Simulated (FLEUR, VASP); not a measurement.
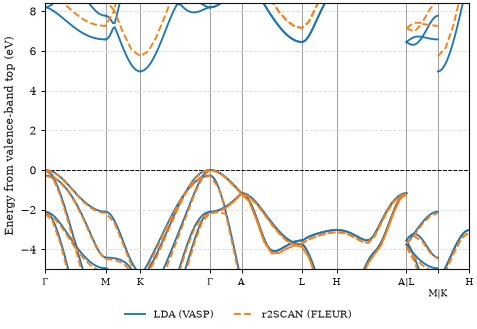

Band structures of wurtzite BN, space group P6_3mc, 4 atoms in the cell (a = 2.554 Å, c = 4.227 Å (hexagonal axes)), by two methods on the same cell. Each is counted from its own valence-band top.

How do the methods compare?

LDA (VASP) gives a gap of 4.96 eV along the path and r2SCAN (FLEUR) gives a gap of 5.73 eV along the path.

Settings. LDA (VASP): VASP PAW LDA potentials, release 64 (N, B), no spin polarisation, no spin-orbit coupling, 12×12×6 k mesh, 520 eV cutoff, Gaussian smearing of 0.02 eV (VASP 6.6.1). r2SCAN (FLEUR): all-electron, no spin polarisation, no spin-orbit coupling, 12×12×6 k mesh, Fermi-Dirac smearing of 0.05 eV (FLEUR MaX-R8.1 (later development tree)).

Bands are joined in order of energy. The two runs differ in program as well. LDA, GGA and most meta-GGA functionals understate gaps. The usual form of BN is layered hexagonal. r2SCAN (FLEUR): the meta-GGA is that of a development version, with a GGA for the radial functions and cores and without core tails.

Wall times: r2SCAN band structure in FLEUR, 50 s on 4 MPI ranks of Arm Neoverse V1. Each time covers all that its run computed. The hosts were shared, so the times are rough.
